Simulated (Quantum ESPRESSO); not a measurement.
## A series of single points on TiZn₃

System: TiZn₃ (Pm-3m, 4 atoms in the cell).
Method: Kohn-Sham DFT of a periodic cell, PBE, SSSP 1.3 efficiency PBE, no spin polarisation (Quantum ESPRESSO 7.5).

The 7 runs differ only in the geometry, by an even scaling of the cell at fixed fractional positions. The structure derives from a Materials Project entry.

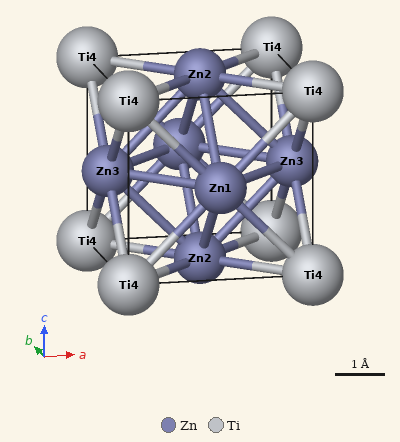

Figure 1. The structure of run 4 (ball-and-stick view of the cell of the calculation, seen slightly off an axis; atoms are numbered from 1 in the order of the input).

### Input of run 4
```
&CONTROL
  calculation = 'scf'
  prefix = 'pwscf'
  outdir = './tmp'
  pseudo_dir = './pseudo'
  tprnfor = .true.
  tstress = .true.
  disk_io = 'nowf'
/
&SYSTEM
  ibrav = 0
  nat = 4
  ntyp = 2
  ecutwfc = 55
  ecutrho = 440
  nbnd = 48
  occupations = 'smearing'
  smearing = 'fd'
  degauss = 0.00367493
/
&ELECTRONS
  conv_thr = 8d-10
  electron_maxstep = 120
  mixing_beta = 0.5
/
ATOMIC_SPECIES
Zn    65.3800 Zn_pbe_v1.uspp.F.UPF
Ti    47.8670 ti_pbe_v1.4.uspp.F.UPF
CELL_PARAMETERS angstrom
   3.8808332200    0.0000000000    0.0000000000
   0.0000000000    3.8808332200    0.0000000000
   0.0000000000    0.0000000000    3.8808332200
ATOMIC_POSITIONS crystal
Zn     0.5000000000    0.0000000000    0.5000000000
Zn     0.5000000000    0.5000000000    0.0000000000
Zn     0.0000000000    0.5000000000    0.5000000000
Ti     0.0000000000    0.0000000000    0.0000000000
K_POINTS automatic
7 7 7 0 0 0
```

Command:
```bash
OMP_NUM_THREADS=1 pw.x -in pw.in > pw.out
```

Lattice vectors (Å) and fractional positions of run 4:
```
   3.880833    0.000000    0.000000
   0.000000    3.880833    0.000000
   0.000000    0.000000    3.880833
Zn  0.500000  0.000000  0.500000
Zn  0.500000  0.500000  0.000000
Zn  0.000000  0.500000  0.500000
Ti  0.000000  0.000000  0.000000
```

Run 6 differs from it as follows:
```diff
-   3.8808332200    0.0000000000    0.0000000000
-   0.0000000000    3.8808332200    0.0000000000
-   0.0000000000    0.0000000000    3.8808332200
+   3.9319026715    0.0000000000    0.0000000000
+   0.0000000000    3.9319026715    0.0000000000
+   0.0000000000    0.0000000000    3.9319026715
```

### Results, with one run withheld

| run | volume per atom (Å³) | free energy per atom, from the lowest run given (meV) | pressure (GPa) |
| --- | --- | --- | --- |
| 1 | 13.735 | 44.52 | 11.44 |
| 2 | 14.028 | 26.04 | 8.49 |
| 3 | 14.320 | 12.82 | 5.78 |
| 4 | 14.612 | 4.30 | 3.32 |
| 5 | 14.904 | 0.00 | 1.15 |
| 6 | 15.197 | ? | ? |
| 7 | 15.489 | 2.33 | −2.59 |

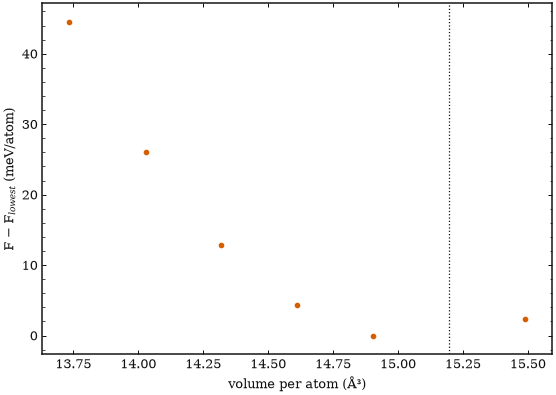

Figure 2. Free energy per atom of the runs given; the dotted line marks run 6.

What should run 6 give?

A cubic polynomial in V^(−2/3) (the Birch–Murnaghan form), fitted to the 6 runs given, misses them by at most 0.01 meV per atom. With x = V^(−2/3) − 0.16820 Å⁻², it reads F = 7.1507 + 3559.9 x + 4.0316e+05 x² + 6.1318e+05 x³ (meV per atom). At run 6 it gives −0.54 meV per atom, and the run itself gives −0.53. The slope of the fit gives a pressure −dF/dV of −0.68 GPa there, and the run prints −0.82 GPa. The two needn't agree exactly: the fit is approximate, and the printed stress carries an error of its own. The fit has its minimum at 15.093 Å³ per atom, where V d²F/dV² gives 99.9 GPa: the bulk modulus at this level, since symmetry fixes the shape and the positions.

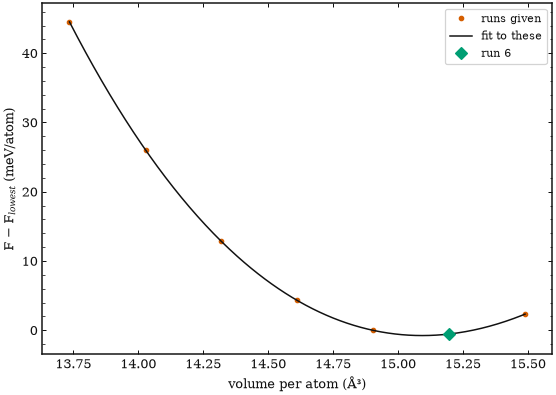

Figure 3. The fit and the withheld run.

### Some lines of the output (run 6)
```
[...]
     total energy              =   -1503.97140433 Ry
     total energy              =   -1503.97044095 Ry
     total energy              =   -1503.97349370 Ry
     total energy              =   -1503.97337657 Ry
     total energy              =   -1503.97332868 Ry
     total energy              =   -1503.97335987 Ry
     total energy              =   -1503.97335886 Ry
     total energy              =   -1503.97335944 Ry
     total energy              =   -1503.97335945 Ry
     the Fermi energy is    13.5879 ev
!    total energy              =   -1503.97335945 Ry
     The total energy is F=E-TS. E is the sum of the following terms:
     Computing stress (Cartesian axis) and pressure
          total   stress  (Ry/bohr**3)                   (kbar)     P=       -8.18
```

Notes on the run: negative rho.

Cost: 7 timed runs behind this (PBE single point; inputs of 4 atoms) needed 65 to 87 s of wall time each (median 73 s), on one thread of Arm Neoverse V2. The hosts were shared with other jobs.
